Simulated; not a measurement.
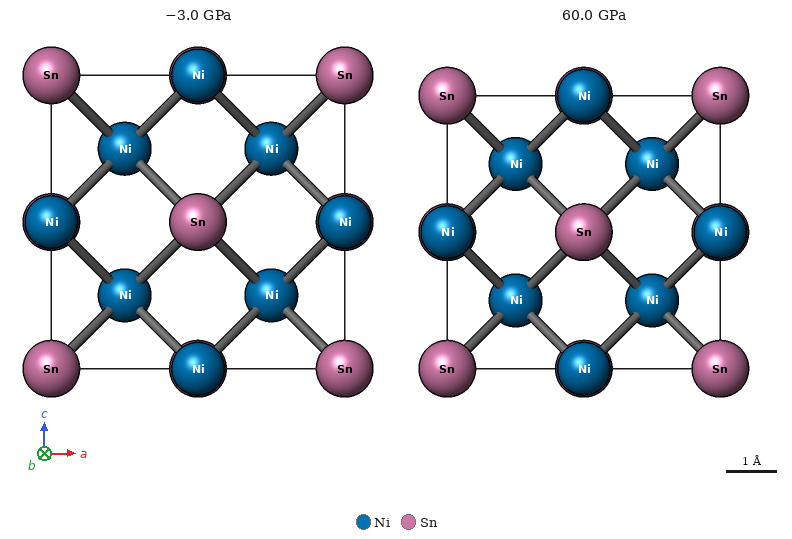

Crystalline Ni3Sn (set up in Fm-3m), relaxed (cell and atoms) at several target pressures. The picture shows the first and the last member. Style: ball-and-stick. Shown: the conventional cell (4 times the calculation's cell), along the b axis. Lengths and directions refer to the drawn axes.

Computed with an electronic-structure code: DFT PBEsol, scalar-relativistic, plane waves, PAW. Set-up: plane-wave cutoff 420 eV; k-point mesh 12 × 12 × 12 at −3.0 to 30.0, 14 × 14 × 14 at 60.0 GPa; occupations gaussian; smearing width 0.1 eV; no spin polarisation; cell and atoms relaxed; force threshold 0.008 eV/Å.

| pressure (GPa) | volume (Å³/atom) | a (Å) |
| --- | --- | --- |
| −3.0 | 12.699 | 5.879 |
| 0.0 | 12.491 | 5.847 |
| 3.0 | 12.300 | 5.817 |
| 8.0 | 12.014 | 5.771 |
| 15.0 | 11.669 | 5.715 |
| 30.0 | ? | ? |
| 60.0 | 10.241 | 5.472 |

Estimate the missing row from the others, and compare with the calculation.

Murnaghan's form V = V₀(1 + B′P/B₀)^(−1/B′), with V₀ = 12.491 Å³ from the row at zero pressure, fits the other rows with B₀ = 189 GPa and B′ = 4.42 (largest miss 0.002 Å³). At 30.0 GPa it gives 12.491 × (1 + 4.42 × 30.0/189)^(−1/4.42) = 11.076 Å³ per atom. The calculation gives 11.081 Å³/atom (a = 5.618 Å). The estimate is 0.005 Å³/atom too low. From the first member to the last: Ni–Sn 2.546 → 2.369 Å, Ni–Ni 2.546 → 2.369 Å.

The whole series:

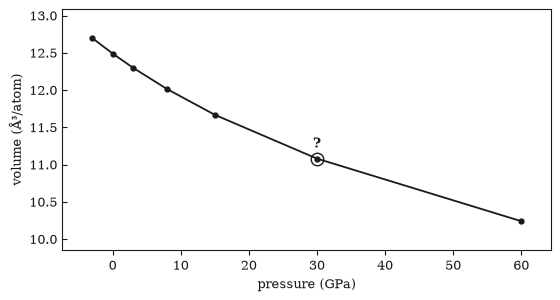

Run times: 7 of the runs behind this (inputs of 4 atoms) took 24 to 70 s of wall time each (median 31 s), on one thread of Arm Neoverse N1 or Arm Neoverse V1. Among them: PBEsol cell relaxation, 70 s. Launch command: `dft run input.yaml --threads 1 --pin off --max-ram 2560MiB --backend cpu --events-out ev --progress --plain --runs-dir out`. The hosts were shared, and the program was a development build.
